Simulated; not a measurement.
Start from this file.

```yaml
crystal:
  lattice:
    - [3.99718, 0.00000, 0.00000]
    - [-1.99859, 3.46166, 0.00000]
    - [0.00000, 0.00000, 7.73100]
  atoms:
    - { symbol: Cr, position: [0.00000, 0.00000, 0.50000] }
    - { symbol: Tl, position: [0.00000, 0.00000, 0.00000] }
    - { symbol: Te, position: [0.66667, 0.33333, 0.68330] }
    - { symbol: Te, position: [0.33333, 0.66667, 0.31670] }
```

Question: Say what kind of structure these coordinates give.

Answer: The solid is TlCrTe₂. Space group P-3m1 (No. 164), lattice primitive hexagonal. One cell contains 1 Tl, 1 Cr, 2 Te, 4 atoms in all. Each Cr has six Te in a distorted octahedral arrangement at 2.71 Å. Around each Tl lie six Te at 3.36 Å. The neighbours of Te are three Cr and three Tl in a distorted trigonal prismatic arrangement (2.71 Å to Cr, 3.36 Å to Tl). The bonds build a three-dimensional framework.

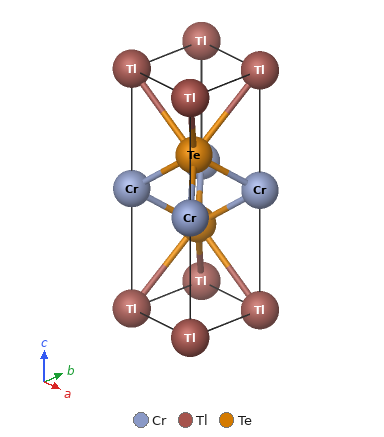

An orthographic ball-and-stick view of the structure, slightly off an axis. The wireframe shows the conventional unit cell. Colours: thallium brown, chromium light blue, tellurium orange.

It goes back to a structure listed in the Materials Project. Earlier steps of the study may have refined or changed the cell and positions. A calculation with the program used it as input.

At this level of theory the cell isn't at rest (compressed, at 4 GPa), so its distances can differ from those at equilibrium, the more so the softer the solid.

Time and hardware: the PBE single point behind this (8 atoms in its input) took 43 s (wall time) on one thread of Intel Xeon Platinum 8581C (Emerald Rapids), with a peak memory of 1.2 GiB. Command: `dft run input.yaml --threads 1 --pin off --max-ram 2560MiB --backend cpu --events-out ev --progress --plain --runs-dir out`. The host was shared, and the program was a development build.
